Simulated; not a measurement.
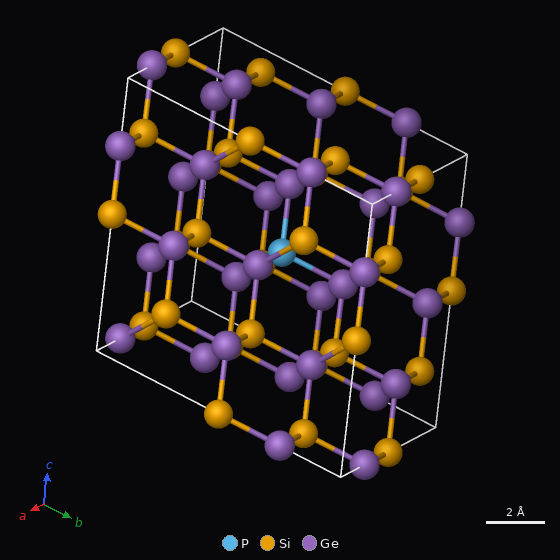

The crystal in a ball-and-stick representation, seen slightly off an axis. The supercell is drawn as a box. The host is SiGe, in a cell of 32 sites, and the cell carries a charge of +1.

Question: Identify the point defect.

Answer: Phosphorus on a silicon site (a substitutional impurity). It is bonded to four Ge in a tetrahedral arrangement at about 2.4 Å.

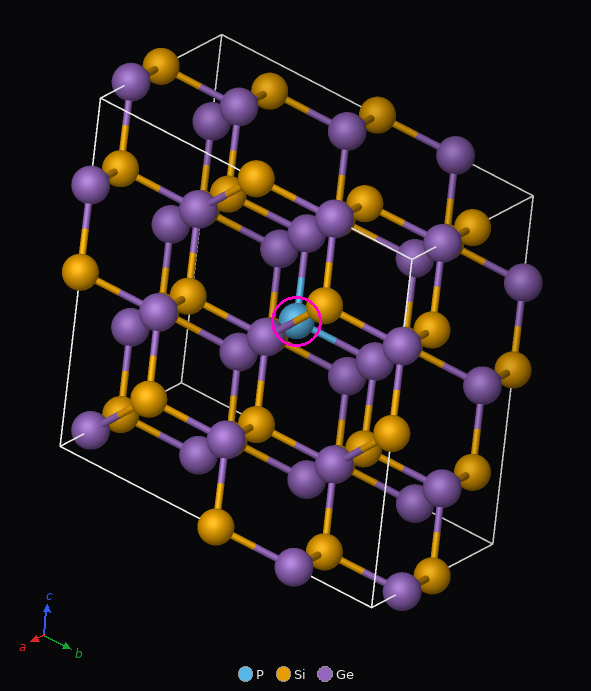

The same cell with a ring at the defect's site.

The atoms were relaxed in the host's cell with DFT PBE, scalar-relativistic, plane waves, PAW.

Cost: the PBE relaxation behind this (32 atoms in its input) took 23 s of wall time on 4 threads (processor not recorded). The program was a development build.
